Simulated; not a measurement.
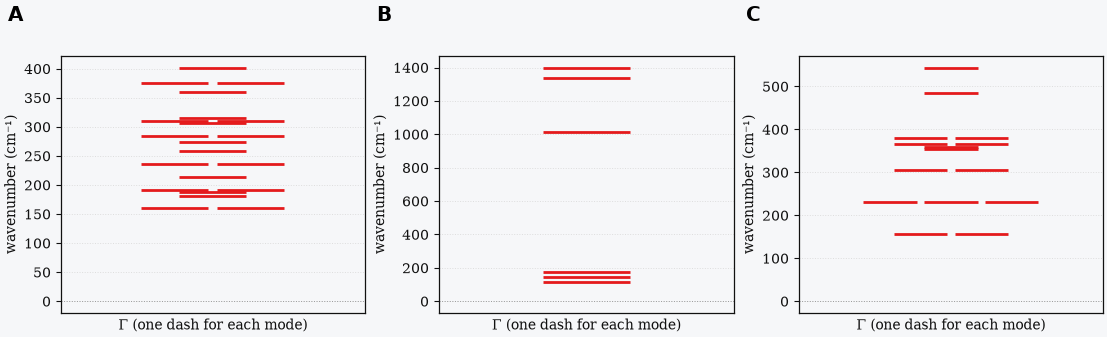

Each panel shows the zone-centre optical phonon frequencies (the three acoustic modes are left out) for one of these solids: Al₄Co₃Ru, P4/mmm (No. 123), 12.2 Å³/atom; Mg₂ZnO₃, I4/mmm (No. 139), 9.8 Å³/atom; Ta₂H, C222 (No. 21), 13.1 Å³/atom.

How it was computed, with an electronic-structure code: harmonic phonon frequencies at the zone centre with atoms at rest in the given cell, without the long-range term of polar modes, the three translations left out, imaginary frequencies are negative; plane waves with PAW datasets, Γ-centred k mesh. Level: PBE, no spin polarisation.

**Match the panels to the solids.**

A is Al₄Co₃Ru (modes from 161.1 to 401.8 cm⁻¹); B is Ta₂H (modes from 112.9 to 1398.8 cm⁻¹); C is Mg₂ZnO₃ (modes from 156.6 to 543.6 cm⁻¹).

For Al₄Co₃Ru, limits of the calculation: metal sensitive to the k mesh; no spin polarisation, a magnetic state may lie lower.

For Ta₂H, limits of the calculation: metal sensitive to the k mesh.

Run times: 3 timed runs behind this (PBE phonon) took 5.4 to 34 min of wall time each, on one thread of various AMD EPYC and Intel Xeon processors. The hosts were shared with other jobs. The program was a development build.
